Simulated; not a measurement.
# Single-point calculation, with input and output: W6O17 (part 2 of 3)

The same run, continued: W6O17 (slab, 46 atoms in the cell); DFT PBE, scalar-relativistic, plane waves, PAW, no spin polarisation; cutoff 420 eV, 5×4×1 k-mesh, Gaussian smearing of 0.05 eV. The structure derives from an entry of the Crystallography Open Database. It belongs to a series of runs on one base structure; here: repeats removed: -2.

## Output, continued
```
  k-point 1: bands = ["-73.9881", "-73.9881", "-73.5642", "-73.5642", "-73.5584", "-73.5584", "-73.5243", "-73.5243", "-73.4182", "-73.4182", "-73.3981", "-73.3979", "-38.6747", "-38.6747", "-38.3345", "-38.3345", "-37.9953", "-37.9953", "-37.9313", "-37.9313", "-37.9123", "-37.9122", "-37.9024", "-37.9024", "-37.8752", "-37.8752", "-37.8593", "-37.8593", "-37.8003", "-37.7990", "-37.7978", "-37.7978", "-37.7954", "-37.7952", "-37.7696", "-37.7674", "-37.7499", "-37.7498", "-37.7485", "-37.7485",
      "-37.6646", "-37.6642", "-37.6557", "-37.6553", "-37.6318", "-37.6315", "-37.6075", "-37.6072", "-17.6008", "-17.6006", "-17.3277", "-17.3268", "-17.1313", "-17.1313", "-16.9363", "-16.8507", "-16.6713", "-16.4732", "-16.3277", "-16.3187", "-16.3159", "-16.2954", "-16.2325", "-16.1588", "-16.0870", "-16.0446", "-16.0340", "-15.9459", "-15.8802", "-15.8277", "-15.7848", "-15.7159", "-15.6617", "-15.5873", "-15.5568", "-15.5478", "-15.4611", "-15.4473", "-15.4332", "-15.3761",
      "-15.2263", "-15.2061", "-5.9006", "-5.8841", "-5.6780", "-5.6641", "-5.5174", "-5.3245", "-5.2775", "-5.2184", "-5.1875", "-4.9616", "-4.8035", "-4.7801", "-4.7673", "-4.4958", "-4.4701", "-4.4332", "-4.3634", "-4.2813", "-4.2176", "-4.1854", "-4.1307", "-4.0756", "-4.0289", "-4.0166", "-3.8785", "-3.8379", "-3.8160", "-3.7847", "-3.6148", "-3.5529", "-3.5118", "-3.4175", "-3.3149", "-3.2691", "-3.2181", "-3.1273", "-3.0634", "-3.0200",
      "-2.9994", "-2.9611", "-2.8499", "-2.8141", "-2.7635", "-2.7352", "-2.5401", "-2.5105", "-2.5021", "-2.4354", "-2.4281", "-2.3380", "-2.2440", "-2.2029", "-2.1505", "-2.0971", "-1.9758", "-1.9361", "-1.9220", "-1.9071", "-1.8335", "-1.7944", "-1.6873", "-1.6550", "-1.5211", "-1.5044", "-1.4263", "-1.3999", "-1.3204", "-1.1887", "-1.1431", "-1.1321", "-1.1248", "-0.8467", "-0.8328", "-0.6907", "-0.6739", "-0.6019", "-0.4990", "-0.4479",
      "-0.4023", "-0.2773", "-0.2207", "-0.2008", "-0.0936", "-0.0652", "-0.0650", "-0.0080", "0.0121", "0.0174", "0.0386", "0.1289", "0.1954", "0.2525", "0.2553", "0.3403", "0.4406", "0.4869", "0.6473", "0.6950", "0.7761", "0.8518", "1.0614", "1.2671", "1.5756", "1.6366", "2.1367", "2.1852", "2.3808", "2.7190", "2.7306", "2.8251", "3.2592", "3.4292", "3.5074", "3.5648", "3.7939", "3.8919", "3.9080", "4.0237",
      "4.0365", "4.0843", "4.2759", "4.3477", "4.4445", "4.6620", "4.6785", "4.8739", "4.9900", "5.0018", "5.0915", "5.1994", "5.2226", "5.3045", "5.4492", "5.5771", "5.6200", "5.8469", "5.9038", "5.9349", "6.1802", "6.1999", "6.2146", "6.4508", "6.4564", "6.5054", "6.5973", "6.6460", "6.8250", "6.8965", "7.2558", "7.2879"]
  k-point 2: bands = ["-73.9881", "-73.9881", "-73.5642", "-73.5642", "-73.5584", "-73.5584", "-73.5243", "-73.5243", "-73.4182", "-73.4182", "-73.3981", "-73.3979", "-38.6747", "-38.6747", "-38.3345", "-38.3345", "-37.9954", "-37.9954", "-37.9313", "-37.9312", "-37.9120", "-37.9120", "-37.9025", "-37.9025", "-37.8752", "-37.8752", "-37.8595", "-37.8595", "-37.8003", "-37.7990", "-37.7978", "-37.7978", "-37.7954", "-37.7951", "-37.7689", "-37.7683", "-37.7498", "-37.7498", "-37.7485", "-37.7485",
      "-37.6642", "-37.6637", "-37.6561", "-37.6557", "-37.6322", "-37.6319", "-37.6073", "-37.6070", "-17.5554", "-17.5554", "-17.3788", "-17.3785", "-17.1309", "-17.1309", "-16.8528", "-16.8250", "-16.6865", "-16.5510", "-16.4392", "-16.3560", "-16.3247", "-16.3145", "-16.2029", "-16.1584", "-16.0375", "-16.0223", "-15.9873", "-15.9039", "-15.8847", "-15.8380", "-15.8099", "-15.7194", "-15.6403", "-15.5951", "-15.5670", "-15.5490", "-15.4599", "-15.4443", "-15.4277", "-15.3741",
      "-15.2201", "-15.2007", "-5.8999", "-5.8833", "-5.6732", "-5.6603", "-5.5157", "-5.2846", "-5.2686", "-5.2144", "-5.2043", "-4.9818", "-4.7962", "-4.7662", "-4.6349", "-4.5501", "-4.4530", "-4.4400", "-4.3838", "-4.3027", "-4.3013", "-4.2937", "-4.1608", "-4.1489", "-4.0680", "-4.0080", "-3.8862", "-3.8692", "-3.8456", "-3.8253", "-3.6346", "-3.5793", "-3.5388", "-3.4897", "-3.4656", "-3.3981", "-3.1116", "-3.1028", "-3.0178", "-2.9433",
      "-2.8683", "-2.7875", "-2.6917", "-2.6098", "-2.6021", "-2.5680", "-2.5628", "-2.4212", "-2.3451", "-2.2981", "-2.2954", "-2.2246", "-2.2155", "-2.1652", "-2.1354", "-2.1048", "-2.0983", "-2.0008", "-1.9596", "-1.8824", "-1.8663", "-1.8511", "-1.7591", "-1.6824", "-1.5696", "-1.5691", "-1.4035", "-1.3626", "-1.3140", "-1.2212", "-1.2173", "-1.1669", "-1.1615", "-0.8936", "-0.8702", "-0.7983", "-0.7499", "-0.6745", "-0.6106", "-0.4754",
      "-0.4520", "-0.4475", "-0.4326", "-0.2741", "-0.2232", "-0.1846", "-0.0871", "-0.0497", "-0.0168", "-0.0051", "0.0331", "0.0603", "0.1378", "0.2682", "0.2938", "0.4318", "0.4589", "0.4933", "0.6514", "0.8042", "0.8205", "0.8544", "1.0648", "1.2707", "1.5731", "1.6332", "2.1677", "2.2281", "2.3949", "2.8254", "2.8445", "2.8445", "3.3217", "3.6901", "3.7648", "3.8845", "3.9078", "3.9103", "3.9424", "4.0245",
      "4.2243", "4.2668", "4.3330", "4.3677", "4.4305", "4.5146", "4.5559", "4.6598", "4.7337", "4.8736", "4.8839", "4.9635", "5.0862", "5.1646", "5.4360", "5.5328", "5.5430", "5.8417", "5.9236", "5.9431", "6.1931", "6.2914", "6.2984", "6.5001", "6.6439", "6.6481", "6.8367", "6.9111", "6.9117", "7.1544", "7.2056", "7.2575"]
  k-point 8: bands = ["-73.9881", "-73.9881", "-73.5642", "-73.5642", "-73.5584", "-73.5584", "-73.5243", "-73.5243", "-73.4182", "-73.4182", "-73.3980", "-73.3979", "-38.6747", "-38.6747", "-38.3349", "-38.3349", "-37.9952", "-37.9952", "-37.9285", "-37.9285", "-37.9141", "-37.9141", "-37.9077", "-37.9077", "-37.8684", "-37.8684", "-37.8636", "-37.8636", "-37.8001", "-37.7997", "-37.7978", "-37.7977", "-37.7962", "-37.7961", "-37.7686", "-37.7684", "-37.7497", "-37.7496", "-37.7475", "-37.7474",
      "-37.6670", "-37.6670", "-37.6558", "-37.6556", "-37.6304", "-37.6303", "-37.6051", "-37.6051", "-17.4509", "-17.4507", "-17.4036", "-17.4035", "-17.1814", "-17.1813", "-16.7164", "-16.6935", "-16.6389", "-16.6084", "-16.4833", "-16.4478", "-16.3475", "-16.1811", "-16.1802", "-16.1638", "-16.0748", "-16.0601", "-16.0311", "-15.9846", "-15.8761", "-15.8440", "-15.8189", "-15.7526", "-15.6276", "-15.5861", "-15.5723", "-15.5653", "-15.4555", "-15.4511", "-15.4309", "-15.4222",
      "-15.2518", "-15.2512", "-5.8391", "-5.8366", "-5.7718", "-5.7675", "-5.4238", "-5.4147", "-5.2851", "-5.2722", "-5.1324", "-5.0820", "-4.8075", "-4.7737", "-4.7212", "-4.6695", "-4.3211", "-4.2555", "-4.1507", "-4.1261", "-3.9587", "-3.9584", "-3.9087", "-3.8498", "-3.7434", "-3.6716", "-3.6492", "-3.5861", "-3.5612", "-3.5182", "-3.5048", "-3.4853", "-3.3017", "-3.2729", "-3.1295", "-3.0805", "-3.0696", "-3.0567", "-2.9764", "-2.9490",
      "-2.9119", "-2.9049", "-2.8352", "-2.8268", "-2.8267", "-2.7579", "-2.7333", "-2.5725", "-2.5571", "-2.5183", "-2.4676", "-2.4480", "-2.3645", "-2.2594", "-2.2001", "-2.1829", "-2.1530", "-2.1326", "-2.0417", "-2.0294", "-2.0200", "-1.9350", "-1.7874", "-1.7343", "-1.6692", "-1.6574", "-1.5676", "-1.5520", "-1.3958", "-1.3902", "-1.2987", "-1.2918", "-1.1598", "-1.1363", "-1.0331", "-0.9944", "-0.9425", "-0.9400", "-0.6374", "-0.6209",
      "-0.4058", "-0.4052", "-0.3854", "-0.2995", "-0.2938", "-0.2569", "-0.2395", "-0.2079", "-0.1721", "-0.1574", "-0.1073", "-0.0438", "-0.0112", "0.0256", "0.1048", "0.1305", "0.2068", "0.2895", "0.3156", "0.3787", "0.4530", "0.5250", "0.6530", "0.6820", "2.1967", "2.1983", "2.5389", "2.5467", "2.8359", "2.8408", "3.3061", "3.3064", "3.5461", "3.6228", "3.8408", "4.0038", "4.0682", "4.0988", "4.1191", "4.1721",
      "4.3010", "4.4721", "4.5308", "4.6441", "4.6931", "4.8509", "4.8935", "5.0514", "5.0822", "5.0834", "5.1953", "5.2173", "5.3361", "5.3723", "5.3917", "5.4083", "5.5573", "5.5619", "5.6849", "5.7004", "5.8581", "5.8863", "6.0600", "6.0766", "6.2309", "6.2365", "6.6224", "6.7086", "7.1026", "7.3034", "7.4295", "7.5209"]
```

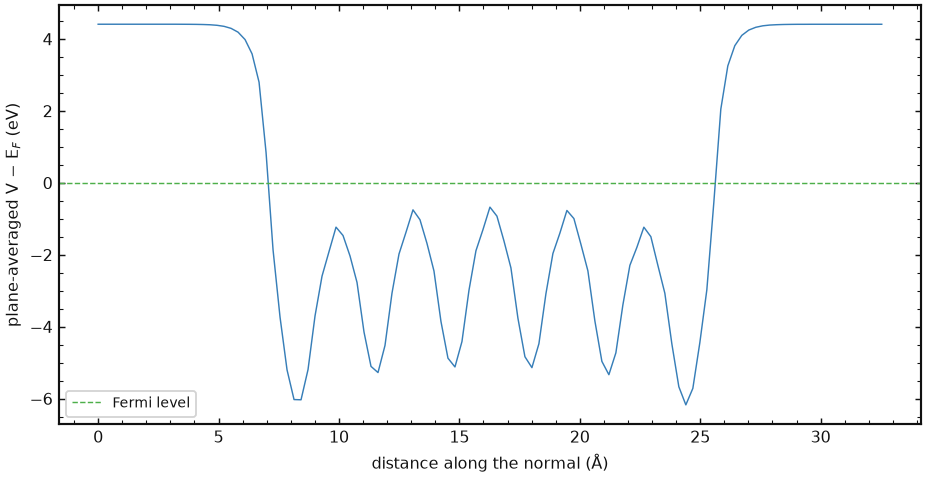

Figure 1. Plane average of the electrostatic potential energy of an electron across the cell, from the Fermi level. The vacuum level lies 4.41 eV above the Fermi level.

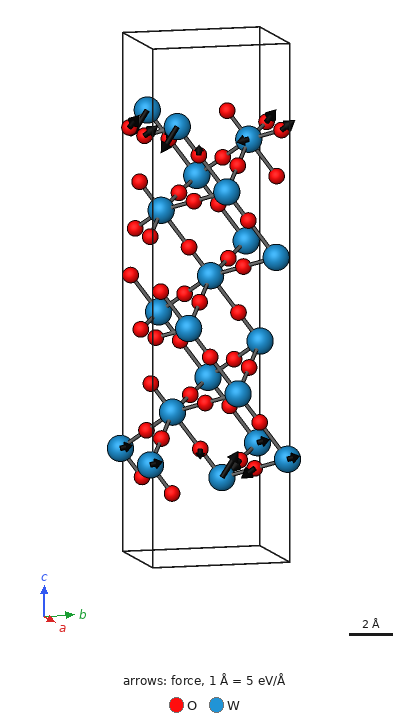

Figure 2. Forces on the atoms as black arrows (ball-and-stick view of the cell of the calculation, with the vacuum cut short, seen slightly off an axis); the smallest are left out. The largest act on W2, W45 (7.43 eV/Å); O3, O4, O43, O44 (4.30 eV/Å); W5, W42 (3.11 eV/Å); O6, O41 (2.52 eV/Å). Atoms are counted from 1 in the order of the input and aren't labelled in the picture. The geometry is not a stationary point of this energy.

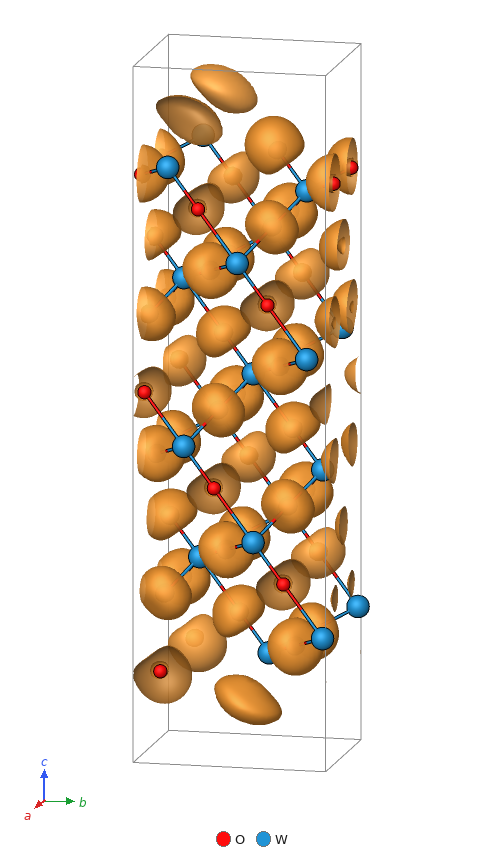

Figure 3. Isosurface of the electron localisation function at 0.65 (orange), seen slightly off an axis. Only the valence region is drawn (cores and ρ < 0.01 e/Å³ removed). Sticks mark near contacts. Values along some short contacts: W–O (1.75 Å): the ELF peaks at about 0.75 in the valence shell of O, 0.5 Å from its nucleus, and drops to about 0.35 between the two atoms. W–O (1.91 Å): the ELF peaks at about 0.80 in the valence shell of O, 0.6 Å from its nucleus, and drops to about 0.25 between the two atoms (a polar contact without a shared pair, in a metal). In a PAW calculation such maps are meaningful between the atoms, not at the nuclei.

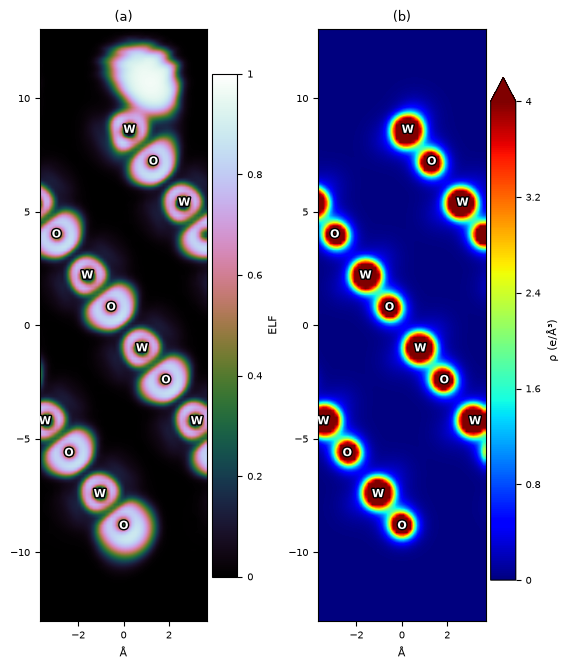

Figure 4. (a) ELF; (b) valence pseudo-density on the (100) plane of the calculation cell, a cut from vacuum to vacuum. The section cuts through O and W sites. W–O (1.75 Å): ρ is about 1.7 e/Å³ halfway; the ELF peaks at about 0.75 in the valence shell of O, 0.5 Å from its nucleus, and drops to about 0.35 between the two atoms. The density dies away to nearly zero in the vacuum. The strong features right at W lie inside the PAW spheres (semicore, d or f shells) and say nothing about bonding.

This output came from the following input.

## Input
```yaml
crystal:
  lattice:
    - [5.3429800219, 0.0, 0.0]
    - [0.0, 6.6831441388, 0.0]
    - [0.0, 0.0, 32.6844819595]
  atoms:
    - { symbol: O, position: [0.0, 0.1409494039, 0.2294666934] }
    - { symbol: W, position: [0.5, 0.6143858673, 0.2366955038] }
    - { symbol: O, position: [0.25, 0.798942378, 0.2545048257] }
    - { symbol: O, position: [0.75, 0.798942378, 0.2545048257] }
    - { symbol: W, position: [0.0, 0.9834988886, 0.2723141477] }
    - { symbol: O, position: [0.5, 0.456935352, 0.2795429581] }
    - { symbol: O, position: [0.25, 0.1185193291, 0.3036038606] }
    - { symbol: O, position: [0.75, 0.1185193291, 0.3036038606] }
    - { symbol: O, position: [0.0, 0.7801033063, 0.3276647631] }
    - { symbol: W, position: [0.5, 0.2535397697, 0.3348935735] }
    - { symbol: O, position: [0.25, 0.4380962803, 0.3527028954] }
    - { symbol: O, position: [0.75, 0.4380962803, 0.3527028954] }
    - { symbol: W, position: [0.0, 0.622652791, 0.3705122174] }
    - { symbol: O, position: [0.5, 0.0960892544, 0.3777410278] }
    - { symbol: O, position: [0.25, 0.7576732315, 0.4018019303] }
    - { symbol: O, position: [0.75, 0.7576732315, 0.4018019303] }
    - { symbol: O, position: [0.0, 0.4192572087, 0.4258628328] }
    - { symbol: W, position: [0.5, 0.892693672, 0.4330916432] }
    - { symbol: O, position: [0.25, 0.0772501827, 0.4509009651] }
    - { symbol: O, position: [0.75, 0.0772501827, 0.4509009651] }
    - { symbol: W, position: [0.0, 0.2618066934, 0.4687102871] }
    - { symbol: O, position: [0.5, 0.7352431567, 0.4759390975] }
    - { symbol: O, position: [0.25, 0.3968271339, 0.5] }
    - { symbol: O, position: [0.75, 0.3968271339, 0.5] }
    - { symbol: O, position: [0.0, 0.058411111, 0.5240609025] }
    - { symbol: W, position: [0.5, 0.5318475744, 0.5312897129] }
    - { symbol: O, position: [0.25, 0.7164040851, 0.5490990349] }
    - { symbol: O, position: [0.75, 0.7164040851, 0.5490990349] }
    - { symbol: W, position: [0.0, 0.9009605957, 0.5669083568] }
    - { symbol: O, position: [0.5, 0.3743970591, 0.5741371672] }
    - { symbol: O, position: [0.25, 0.0359810363, 0.5981980697] }
    - { symbol: O, position: [0.75, 0.0359810363, 0.5981980697] }
    - { symbol: O, position: [0.0, 0.6975650134, 0.6222589722] }
    - { symbol: W, position: [0.5, 0.1710014768, 0.6294877826] }
    - { symbol: O, position: [0.25, 0.3555579874, 0.6472971046] }
    - { symbol: O, position: [0.75, 0.3555579874, 0.6472971046] }
    - { symbol: W, position: [0.0, 0.5401144981, 0.6651064265] }
    - { symbol: O, position: [0.5, 0.0135509615, 0.6723352369] }
    - { symbol: O, position: [0.25, 0.6751349386, 0.6963961394] }
    - { symbol: O, position: [0.75, 0.6751349386, 0.6963961394] }
    - { symbol: O, position: [0.0, 0.3367189158, 0.7204570419] }
    - { symbol: W, position: [0.5, 0.8101553792, 0.7276858523] }
    - { symbol: O, position: [0.25, 0.9947118898, 0.7454951743] }
    - { symbol: O, position: [0.75, 0.9947118898, 0.7454951743] }
    - { symbol: W, position: [0.0, 0.1792684005, 0.7633044962] }
    - { symbol: O, position: [0.5, 0.6527048638, 0.7705333066] }
basis:
  ecutwfc: 420
kpoints:
  mp_grid: { grid: [5, 4, 1] }
hamiltonian:
  xc: pbe
scf:
  occupations: { method: gaussian, width: 0.05 }
output:
  forces: true
  stress: true
  eigenvalues: true
  write_density: true
  write_potential: true
  elf: true
  volumetric_format: npy
efield:
  axis: 3
  dipole_correction: true
  ramp_width: 0.04
```

Launched with:
```bash
dft run input.yaml --threads 4 --pin off --max-ram 10240MiB --backend cpu --events-out ev --progress --plain --runs-dir out
```

Time and hardware: the PBE single point behind this (46 atoms in its input) took 74 s of wall time on 4 threads of Intel Xeon 6975P-C (Granite Rapids), with a peak memory of 5.3 GiB. The host was shared, and the program was a development build.
